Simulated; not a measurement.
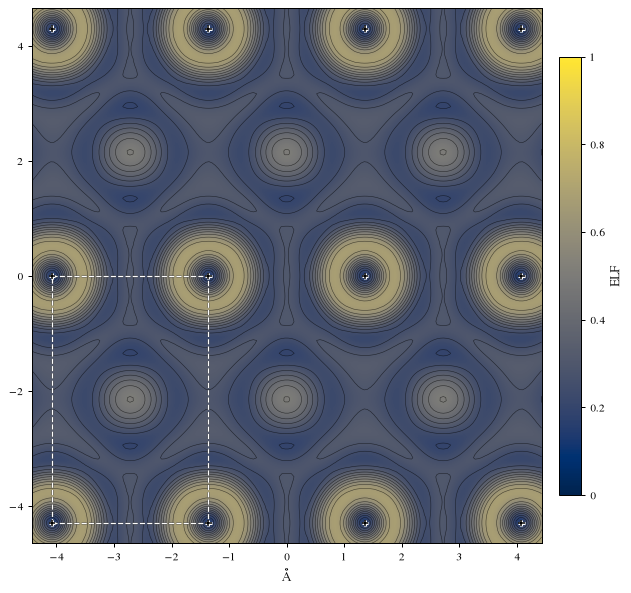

The ELF on a plane through atoms (crosses mark nuclei in the plane).

Level of theory: DFT PBE, scalar-relativistic, plane waves, PAW.

Candidates:
A. Ru, a = 2.72 Å, b = 2.72 Å, c = 4.30 Å, α = 90.00°, β = 90.00°, γ = 120.00°. Space group P6₃/mmc; computed without spin polarisation.
B. Si, a = 5.47 Å, b = 5.47 Å, c = 5.47 Å, α = 90.00°, β = 90.00°, γ = 90.00°. Space group Fd-3m.
C. CoO, a = 3.09 Å, b = 3.09 Å, c = 6.90 Å, α = 90.00°, β = 90.00°, γ = 120.00°. Space group R-3m; a cell that goes back to a database of computed crystals (as listed there, or changed since), not necessarily the ambient phase; spin-polarised.

### Which system is this?

Candidate A: Ru on the (100) plane of the conventional cell, which holds Ru. Ru–Ru (2.72 Å): the ELF is about 0.30 at the midpoint.

Time and hardware: 3 timed runs behind this (inputs of 2 atoms) took 4.9 to 64 s of wall time each, on 1 to 4 threads of various AMD EPYC, Arm Neoverse and Intel Xeon processors. The hosts were shared, so the times are rough. The program was a development build.
